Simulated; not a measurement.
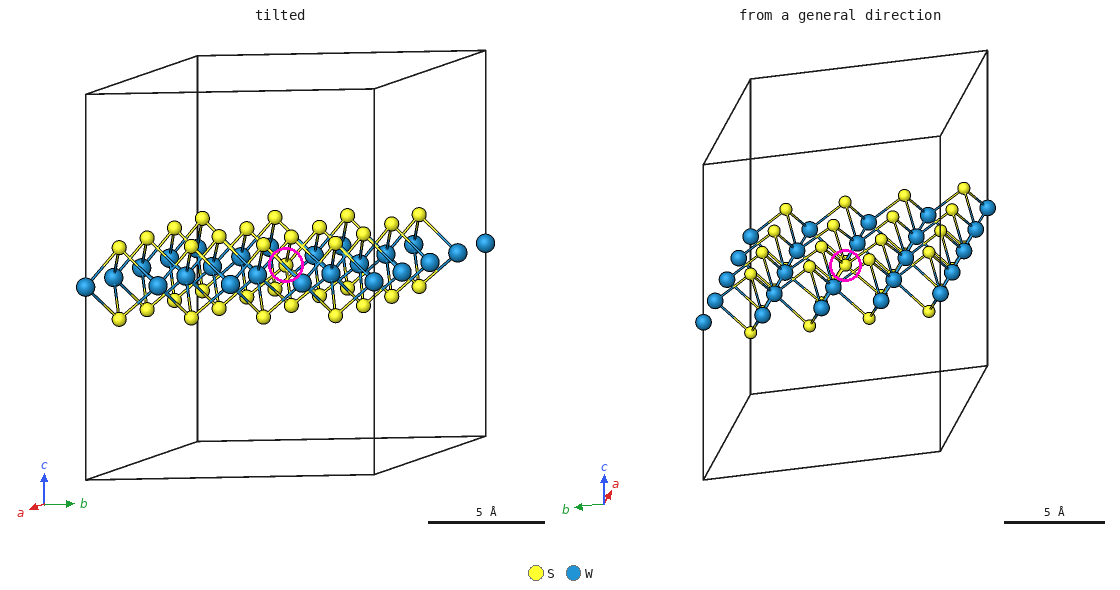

Shown here is a ball-and-stick view of the crystal, taken slightly off an axis and from a general direction. The frame is the supercell; atoms at its boundary are shown with their periodic copies. The host is WS2, in a cell of 48 sites, and the cell carries a charge of -1. A ring marks the defect's site.

Q: Where does the cell differ from the host, and how?

A: Sulfur on a tungsten site (an antisite). It is bonded to six S in a trigonal prismatic arrangement at about 2.4 Å. Some metal-metal contacts may not be counted.

Origin of the cell: a structure listed in the Materials Project, repeated into a supercell with a point defect put in. Earlier steps of the study may have refined or changed the cell and positions. It was set up as input for a calculation with the program.
